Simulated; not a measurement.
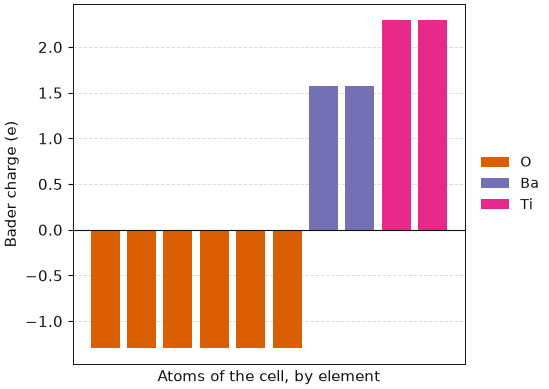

Bader charges of the atoms (positive: electrons lost).

System: BaTiO3, space group R3m, 10 atoms in the cell, a database entry, rescaled.

DFT with r2SCAN, PAW plane waves, spin-polarised, 5×3×5 k mesh, 500 eV cutoff.

> What are the charges by element?

The Bader charges are Ti +2.29 e, Ba +1.58 e and O −1.29 e. Summed over the cell, Ti gives up most (4.6 e) and O takes most (7.7 e).

The run started without moments.

Timing: the run behind this (10 atoms in its input) took 77 s on 2 threads (processor not recorded). The program was a development build.
